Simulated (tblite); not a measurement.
## WO₃: single-point calculation

System: WO₃ (Pm-3m, 4 atoms in the cell).
Method: with the settings of its input (tblite 0.8.0).

The structure derives from a Materials Project entry. The geometry comes from this level: r2SCAN. It belongs to a series of runs on one base structure; here: temperature = 0.1.

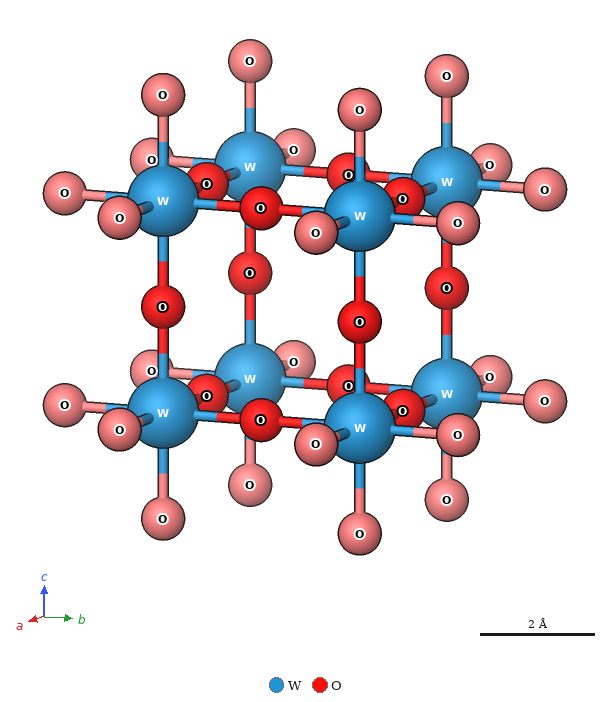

Fig. 1: The structure as given in the input (ball-and-stick view of the cell of the calculation, seen slightly off an axis; neighbours outside the cell are drawn fainter). Near neighbours in the crystal (not all of them lie inside the picture): W has 6 O at 1.90 Å; O has 2 W at 1.90 Å.

Input file
```python
import json
from ase import Atoms
from ase.build import make_supercell
from ase.units import Bohr, GPa, Hartree
from tblite.interface import Calculator

atoms = Atoms(['W', 'O', 'O', 'O'],
              cell=[[3.79643, 0.0, 0.0], [0.0, 3.79643, 0.0], [0.0, 0.0, 3.79643]],
              scaled_positions=[[-0.0, -0.0, -0.0], [0.0, 0.0, 0.5], [0.0, 0.5, -0.0], [0.5, -0.0, -0.0]],
              pbc=True)
cluster = make_supercell(atoms, [[3, 0, 0], [0, 3, 0], [0, 0, 3]])
calc = Calculator('GFN1-xTB', cluster.numbers, cluster.positions / Bohr, lattice=cluster.cell[:] / Bohr, periodic=cluster.pbc)
calc.set('temperature', 0.1 / Hartree)
calc.set('max-iter', 150)
res = calc.singlepoint()
levels = res.get('orbital-energies') * Hartree
nv = round(res.get('orbital-occupations').sum() / 2)
cells = len(cluster) // len(atoms)
out = {'energy_per_cell': res.get('energy') * Hartree / cells, 'homo': levels[nv - 1], 'lumo': levels[nv],
       'stress': (-res.get('virial') * Hartree / cluster.get_volume() / GPa).tolist(), 'charges': res.get('charges')[:len(atoms)].tolist(), 'electrons': 2 * nv / cells}
json.dump(out, open('results.json', 'w'))
for key, value in out.items():
    print(key, value)
```

Hardware: 1 thread of Arm Neoverse V2, 24 GiB of memory available, shared host.

Launched with:
```bash
python run.py
```

What the program printed
```
------------------------------------------------------------
  cycle        total energy    energy error   density error
------------------------------------------------------------
      1     -412.1652604389  -4.1295872E+02   1.5624672E+00
      2     -431.5588301040  -1.9393570E+01   9.4377842E-01
      3     -444.2056845026  -1.2646854E+01   5.0380294E-01
      4     -443.1938600580   1.0118244E+00   3.8604777E-01
      5     -446.2942332367  -3.1003732E+00   5.7140818E-02
      6     -446.3251294928  -3.0896256E-02   3.5738145E-02
      7     -446.3342132416  -9.0837488E-03   2.5861617E-02
      8     -446.3437833200  -9.5700784E-03   4.9860937E-03
      9     -446.3440947561  -3.1143605E-04   2.1370716E-03
     10     -446.3441464180  -5.1661934E-05   1.0711139E-03
     11     -446.3441630770  -1.6658944E-05   1.2836523E-04
     12     -446.3441633321  -2.5517556E-07   8.5464740E-06
------------------------------------------------------------

 total:                                   3.975 sec
energy_per_cell -449.8386417834915
homo -17.55321340993598
lumo -16.20768310391151
stress [[-1.354322314745732, -5.118266803064875e-07, -5.118267416564779e-07], [-5.118266803459303e-07, -1.3543223147458048, -5.11826444826366e-07], [-5.118267415334928e-07, -5.118264448051748e-07, -1.3543223147472447]]
charges [1.523500583572447, -0.5078283883087547, -0.5078283883085588, -0.5078283883081285]
electrons 24.0
```

Summary

| quantity | value |
| --- | --- |
| outcome | converged |
| space group (tolerance 0.01 Å) | Pm-3m (221) |
| electrons treated | 24 |
| total energy | −449.8386 eV |
| band gap | 1.35 eV |
| pressure | −1.35 GPa |
| wall time | 4.6 s |
| peak memory | 0.14 GiB |

Remarks

Settings chosen away from the usual ones: temperature = 0.1.
